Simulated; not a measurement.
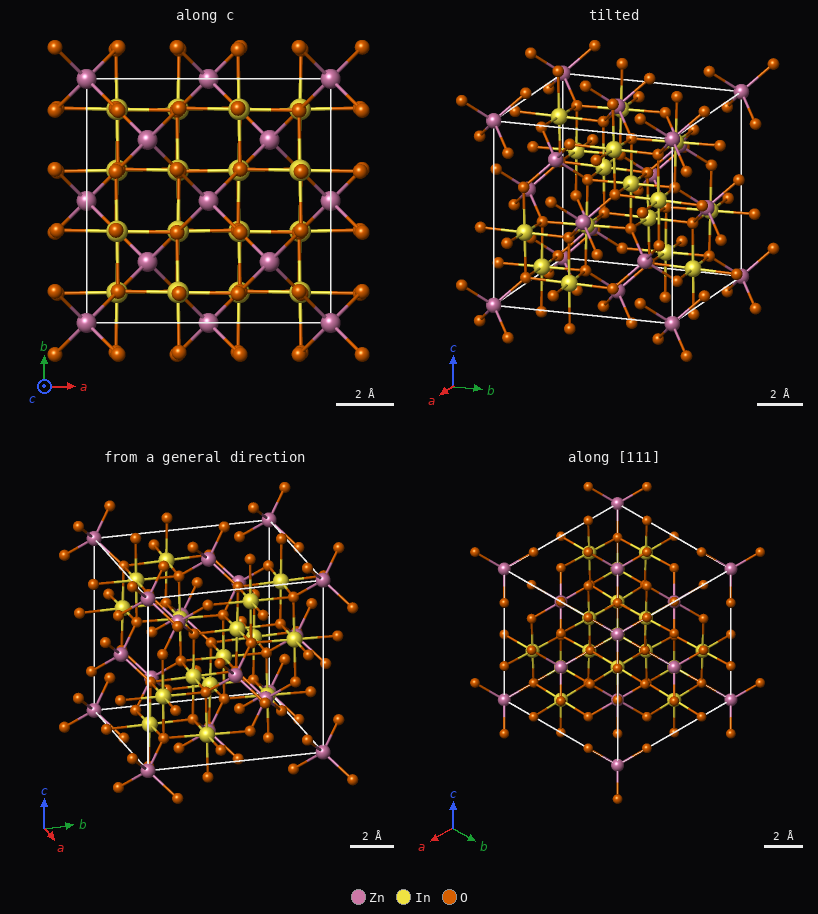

This ball-and-stick model is shown along the c axis, slightly off an axis, from a general direction and along [111]. The outline marks the conventional unit cell. Some neighbours outside the box are added.

Sticks join In–O up to 2.68 Å, O–Zn up to 2.44 Å (cut-off distances).

The composition is ZnIn2O4.

Question: Which known structure type is this?

Answer: Spinel.

Question: What does the coordination shell of O look like?

Answer: Each O has three In and one Zn (about 2.1 Å to In, 1.9 Å to Zn).

Question: How many neighbours does Zn have, and of what kind?

Answer: Each Zn has four O in a tetrahedral arrangement at about 1.9 Å. Some metal-metal contacts may not be counted.

Question: In how many dimensions do the bonds extend?

Answer: The bonds build a three-dimensional framework.

The structure comes from a structure listed in the Materials Project. The cell was then strained or its atoms displaced on purpose. The atoms were relaxed in a fixed cell with the program, DFT r2SCAN, scalar-relativistic, plane waves, PAW.

At this level of theory the run's own cell isn't at rest (compressed, at 18 GPa), so its distances can differ from those at equilibrium, the more so the softer the solid.

Timing: the r2SCAN relaxation behind this (14 atoms in its input) took 60 s of wall time on 4 threads of Intel Xeon at 2.5 GHz (Skylake/Cascade Lake), with a peak memory of 1.2 GiB. Launch command: `dft run input.yaml --threads 4 --pin off --max-ram 10240MiB --backend cpu --events-out ev --progress --plain --runs-dir out`. The host was shared, so the time is rough. The program was a development build.
